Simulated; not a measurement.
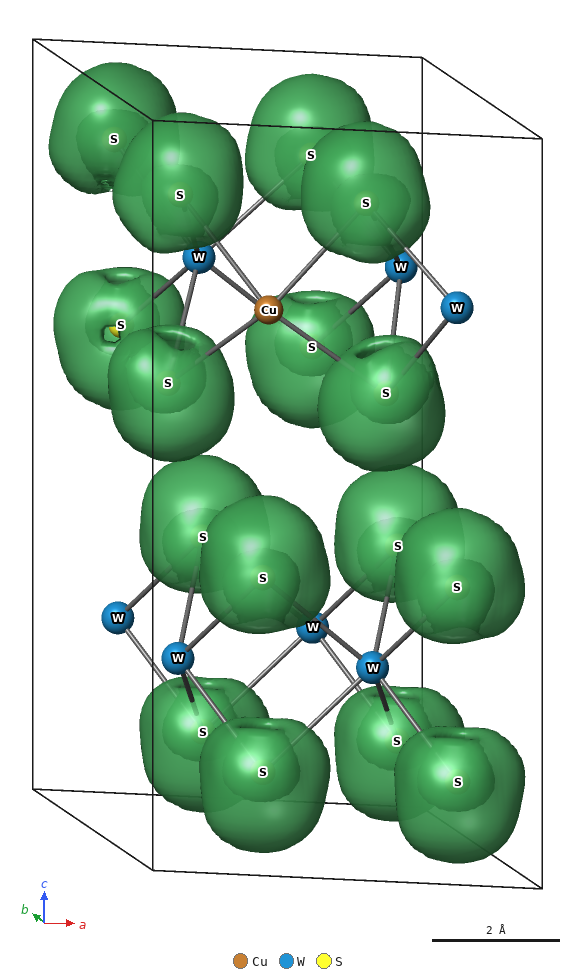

CuW₇S₁₆ (cell with a defect). Isosurface of the ELF at 0.75 (green), seen slightly off an axis. Core shells and regions of very low density are left out. Sticks mark near contacts.

The program warned that a starting moment wasn't kept; spin-polarised.

The calculation used DFT PBE+D3(BJ), scalar-relativistic, plane waves, PAW.

Input

```
crystal:
  lattice:
    - [-6.3081952792, 0.0, 0.0]
    - [3.1540976396, -5.4630573638, 0.0]
    - [0.0, 0.0, 12.1424799523]
  atoms:
    - { symbol: Cu, position: [0.3432524748, 0.1761495551, 0.7517727501], spin: 2.0 }
    - { symbol: W, position: [0.3333333333, 0.6666666667, 0.7500135161] }
    - { symbol: W, position: [0.8333333333, 0.1666666667, 0.7500135161] }
    - { symbol: W, position: [0.8333333333, 0.6666666667, 0.7500135161] }
    - { symbol: W, position: [0.1666666667, 0.3333333333, 0.2499864839] }
    - { symbol: W, position: [0.1666666667, 0.8333333333, 0.2499864839] }
    - { symbol: W, position: [0.6666666667, 0.3333333333, 0.2499864839] }
    - { symbol: W, position: [0.6666666667, 0.8333333333, 0.2499864839] }
    - { symbol: S, position: [0.3333333333, 0.1666666667, 0.1203027779] }
    - { symbol: S, position: [0.3333333333, 0.6666666667, 0.1203027779] }
    - { symbol: S, position: [0.8333333333, 0.1666666667, 0.1203027779] }
    - { symbol: S, position: [0.8333333333, 0.6666666667, 0.1203027779] }
    - { symbol: S, position: [0.1645015561, 0.335036012, 0.62921106] }
    - { symbol: S, position: [0.1789555549, 0.8306501319, 0.6217528514] }
    - { symbol: S, position: [0.6635644207, 0.3408370191, 0.615450422] }
    - { symbol: S, position: [0.6666666667, 0.8333333333, 0.6203295902] }
    - { symbol: S, position: [0.3333333333, 0.1666666667, 0.3796704098] }
    - { symbol: S, position: [0.3333333333, 0.6666666667, 0.3796704098] }
    - { symbol: S, position: [0.8333333333, 0.1666666667, 0.3796704098] }
    - { symbol: S, position: [0.8333333333, 0.6666666667, 0.3796704098] }
    - { symbol: S, position: [0.182625596, 0.3417421727, 0.8737312946] }
    - { symbol: S, position: [0.1665119715, 0.822013932, 0.8805217317] }
    - { symbol: S, position: [0.6632843373, 0.3415504338, 0.884756014] }
    - { symbol: S, position: [0.6666666667, 0.8333333333, 0.8796972221] }
  host:
    lattice:
      - [3.1540976396, 0.0, 0.0]
      - [-1.5770488198, 2.7315286819, 0.0]
      - [0.0, 0.0, 12.1424799523]
    atoms:
      - { symbol: W, position: [0.3333333333, 0.6666666667, 0.7500135161] }
      - { symbol: W, position: [0.6666666667, 0.3333333333, 0.2499864839] }
      - { symbol: S, position: [0.3333333333, 0.6666666667, 0.1203027779] }
      - { symbol: S, position: [0.6666666667, 0.3333333333, 0.6203295902] }
      - { symbol: S, position: [0.3333333333, 0.6666666667, 0.3796704098] }
      - { symbol: S, position: [0.6666666667, 0.3333333333, 0.8796972221] }
basis:
  ecutwfc: 420
  xc_grid: 2
kpoints:
  mp_grid: { grid: [3, 3, 2], shift: [0.0, 0.0, 0.5] }
hamiltonian:
  xc: pbe
  dispersion: d3bj
scf:
  occupations: { method: gaussian, width: 0.01 }
output:
  forces: true
  stress: false
  eigenvalues: true
  populations: true
  charged_corrections:
    defect_position: [0.33333333, 0.16666667, 0.75001352]
    epsilon: [[14.173, 0.0, 0.0], [0.0, 14.173, 0.0], [0.0, 0.0, 6.6586]]
  write_density: true
  write_potential: true
  elf: true
  volumetric_format: npy
magnetization:
  spin_polarized: true
relax:
  adjacent_minimum: "off"
  f_tol: 0.025
  max_steps: 45
```

Launched as:

```sh
dft run input.yaml --threads 4 --pin off --max-ram 10240MiB --backend cpu --events-out ev --progress --plain --runs-dir out
```

The fields are those of the relaxed geometry.

Question: Where are the electrons localised?

Answer: The ELF exceeds this value in 16 regions wrapped around S (the valence shell of each), counted in one cell of 24 atoms. Any copies at cell faces, edges or corners count once. Along the contacts the grid gives the following. Cu–S (2.29 Å): the ELF peaks at about 0.85 in the valence shell of S, 0.8 Å from its nucleus, and is about 0.50 at the midpoint. W–S (2.33 Å): the ELF peaks at about 0.85 in the valence shell of S, 0.8 Å from its nucleus, and is about 0.50 at the midpoint.

Question: Does the calculation give a band gap?

Answer: It has no gap at the Fermi level in this calculation.

The PBE+D3(BJ) relaxation behind this (24 atoms in its input) took 4 min of wall time on 4 threads of AMD EPYC 9R45 (Zen 5), with a peak memory of 1.9 GiB. The machine was shared, so the time is rough. The program was a development build.
